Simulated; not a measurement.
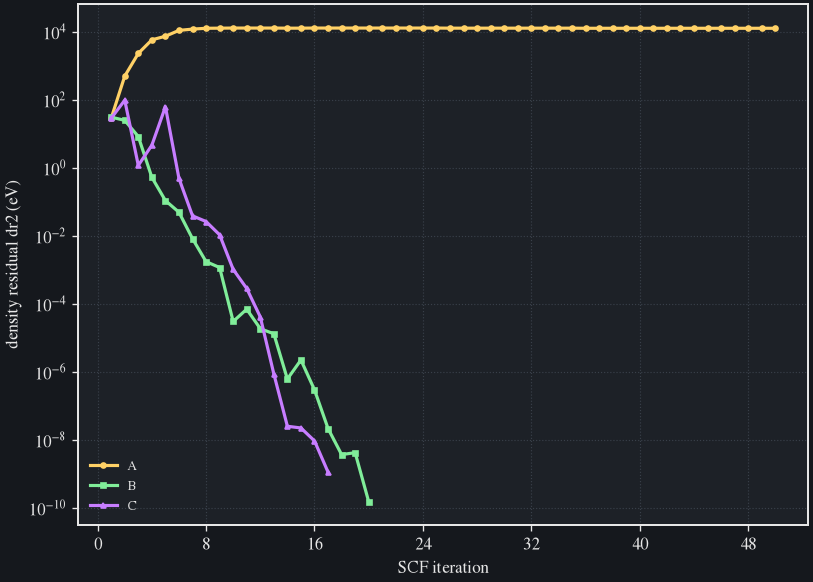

Convergence of one system under several settings.
The run: FeS2 (Pa-3, 12 atoms in the cell), by DFT, PBEsol, PAW, plane waves, scalar-relativistic; cutoff 420 eV, 4×4×4 k-mesh, Fermi–Dirac smearing of 0.1 eV, collinear spins.
Iteration limit: 50.

A: linear mixing, beta 0.7, no preconditioner
B: Broyden, beta 0.4, magnetisation mixing 1.6
C: MSR1 mixing, preconditioner none

### How did each run end?

Run C converged in 17 iterations. Run B converged in 20 iterations. Run A stopped unconverged after 50 (the residual grew by about 3 orders of magnitude and ended in a two-step oscillation of the energy, not drawn).

### Which setting needs the fewest iterations here?

Run C (MSR1 mixing, preconditioner none), with 17 against 20 for the next.

The converged runs agree in energy within 1 meV per atom.

Timing: 3 timed runs behind this (inputs of 12 atoms; 1 unconverged or failed) lasted 12 s to 3.5 min of wall time each, on 2 threads of Intel Xeon Platinum 8375C (Ice Lake). The hosts were shared, and the program was a development build.
